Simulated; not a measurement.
# Calculations on InPt$_{3}$

### Vibrations

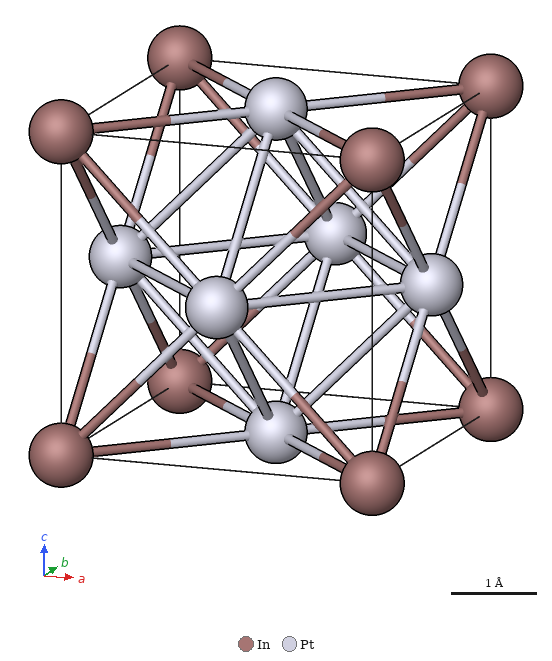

Phonons of crystalline InPt₃ relaxed at 5 GPa, space group Pm-3m (No. 221), at the zone centre. The picture is a ball-and-stick view of the cell of the calculation, seen slightly off an axis.

All numbers below come from an electronic-structure code, DFT LDA, scalar-relativistic, plane waves, PAW. Settings: plane-wave cutoff 420 eV; k-point mesh 10 × 10 × 10; occupations fermi dirac; smearing width 0.15 eV; target pressure 5 GPa; no spin polarisation.

The frequencies depend somewhat on the k-mesh and the smearing.

### List the optical modes.

The calculation's cell holds 4 atoms, so there are 9 optical modes, in 3 levels. The optical modes span T₂u + 2T₁u. No level is unstable.

```tsv
level	symmetry	frequency (cm⁻¹)	activity
1	T₂u	111	silent
2	T₁u	126	infrared-active
3	T₁u	201	infrared-active
```

The crystal is a metal, so free carriers screen the infrared response.

The modes drawn as arrows (one member of each degenerate set):

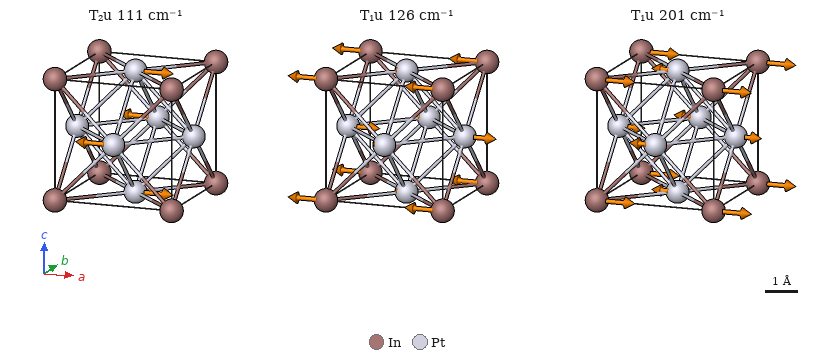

### Vibrations

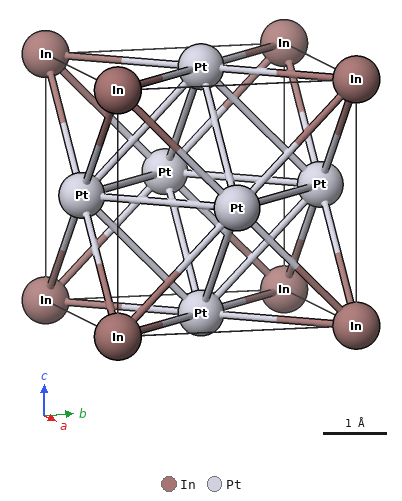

Phonons of a crystal of InPt3 at 1.02 times its rest volume, space group Pm-3m (No. 221), at the zone centre. A ball-and-stick model of the cell of the calculation, seen slightly off an axis.

Computed with an electronic-structure code, DFT LDA, scalar-relativistic, plane waves, PAW. Set-up: plane-wave cutoff 420 eV; k-point mesh 10 × 10 × 10; occupations fermi dirac; smearing width 0.15 eV; no spin polarisation.

The frequencies depend somewhat on the k-mesh and the smearing.

Give the spectrum at this point.

Answer. The calculation's cell holds 4 atoms, so there are 9 optical modes, in 3 levels. The optical modes span T₂u + 2T₁u. No level is unstable.

```csv
level,symmetry,frequency (cm⁻¹),activity
1,T₂u,98,silent
2,T₁u,111,infrared-active
3,T₁u,181,infrared-active
```

The crystal is a metal, so free carriers screen the infrared response.

The displacement patterns (one member of each degenerate set):

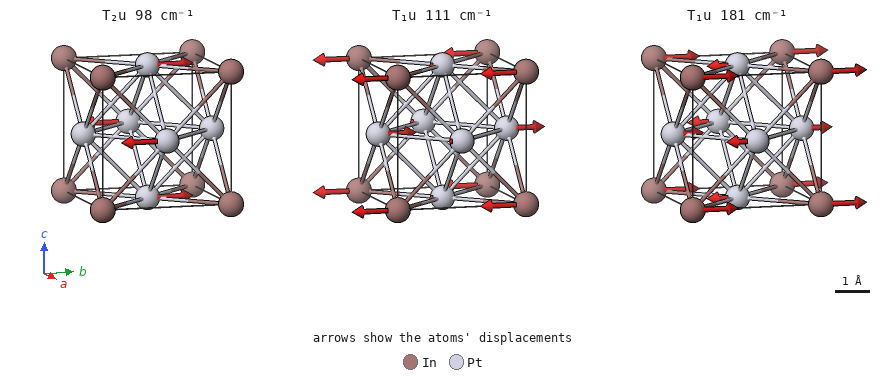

### One mode

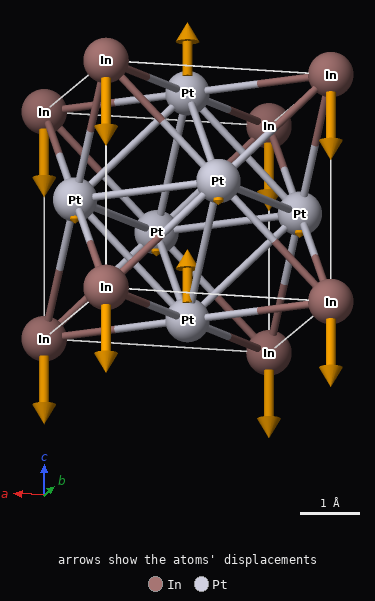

One vibrational mode of crystalline InPt3 at the zone centre. The orange arrows give the relative displacements of the atoms. Style: ball-and-stick. Shown: the cell of the calculation, from a free direction.

These are results of DFT LDA, scalar-relativistic, plane waves, PAW, not measurements. Settings: plane-wave cutoff 420 eV; k-point mesh 10 × 10 × 10; occupations fermi dirac; smearing width 0.15 eV; no spin polarisation.

The frequencies depend somewhat on the k-mesh and the smearing.

> Describe the mode and give its frequency.

This is the T₁u mode (triply degenerate; one member of the set is drawn) at 119 cm⁻¹, optical level 2 of 3, counted from below, infrared-active by symmetry. All motion is along c; the kinetic energy is shared as Pt 52 %, In 48 %. The crystal is a metal, so free carriers screen the infrared response.

### Softest mode

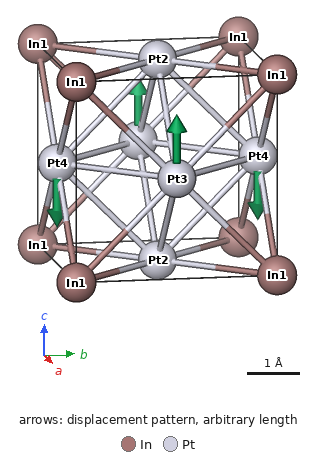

The lowest optical mode of a crystal of InPt3 at 0.98 times its rest volume, space group Pm-3m (No. 221), at the zone centre. The green arrows are the displacements of the atoms (eigenvector over the root of the mass), of arbitrary overall length and sign. The picture is a ball-and-stick view of the cell of the calculation, seen slightly off an axis.

Method: DFT LDA, scalar-relativistic, plane waves, PAW.

Input
```yaml
crystal:
  lattice:
    - [3.9397522743, 0.0, 0.0]
    - [0.0, 3.9397522743, 0.0]
    - [0.0, 0.0, 3.9397522743]
  atoms:
    - { symbol: In, position: [0.0, 0.0, 0.0] }
    - { symbol: Pt, position: [0.5, 0.5, 0.0] }
    - { symbol: Pt, position: [0.0, 0.5, 0.5] }
    - { symbol: Pt, position: [0.5, 0.0, 0.5] }
basis:
  ecutwfc: 420
kpoints:
  mp_grid: { grid: [10, 10, 10] }
hamiltonian:
  xc: lda
scf:
  occupations: { method: fermi_dirac, width: 0.15 }
output:
  eigenvalues: true
phonons:
  method: dfpt
  eigenvectors: true
```

Launched with:
```bash
dft run input.yaml --threads 1 --pin off --max-ram 3072MiB --backend cpu --events-out ev --progress --plain --runs-dir out
```

The frequencies depend somewhat on the k-mesh and the smearing.

Q: Is the structure stable against all modes at this point?

A: Yes: this softest mode has a real frequency, and so have all others here. That speaks for this wave vector alone: the rest of the zone wasn't checked in this run. This is the T₂u mode (triply degenerate; one member of the set is drawn) at 112 cm⁻¹, the lowest optical level, silent by symmetry (neither infrared- nor Raman-active). The In atoms stay at rest; all motion is along c; atoms of one kind move against one another, with no net shift of their sublattice.

Timing: 4 timed runs behind this (LDA phonon) needed 2.1 to 2.6 min of wall time each, on one thread of Intel Xeon Platinum 8375C (Ice Lake). The hosts were shared, so the times are rough. The program was a development build.
